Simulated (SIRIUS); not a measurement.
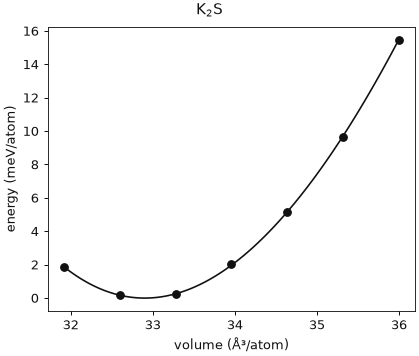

The figure shows the energy against volume for K₂S, space group Fm-3m (No. 225).

Structure:
```
CELL_PARAMETERS angstrom
0.00000 3.70694 3.70694
3.70694 0.00000 3.70694
3.70694 3.70694 0.00000
ATOMIC_POSITIONS crystal
K 0.25000 0.25000 0.25000
K 0.75000 0.75000 0.75000
S 0.00000 0.00000 0.00000
```

Calculation (SIRIUS 7.12.0): all-electron LAPW DFT, no spin polarisation; energies at scaled volumes of the given cell, shape and fractions fixed, counted from the fit's minimum, third-order Birch-Murnaghan fit. Level: PBEsol.

k mesh 6×6×6; occupations Fermi–Dirac; smearing width 0.05 eV; potentials all electron FP LAPW; program settings basis apw+lo standard, gk cutoff 3.41 1/bohr, pw cutoff 20 1/bohr.

This calculation gives: equilibrium volume 32.90 Å³/atom and bulk modulus 19.5 GPa.

Now K is replaced by Na on all its sites, which gives Na₂S in the same structure. The second calculation uses k mesh 7×7×7. Predict the effect.

The equilibrium volume falls from 32.90 to 22.90 Å³/atom (−30 %) and the bulk modulus rises from 19.5 to 29.3 GPa (+50 %).

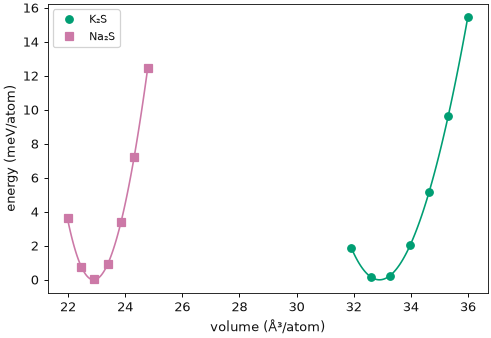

The two results together.

V0 and the bulk modulus come from third-order Birch–Murnaghan fits.

Run times: of two timed runs behind this (PBEsol equation of state; inputs of 3 atoms), the shorter took 7.1 min of wall time and the longer 9.1 min, on one thread of Arm Neoverse V1 or Intel Xeon Platinum 8259CL (Skylake/Cascade Lake). The hosts were shared with other jobs, which can slow a run.
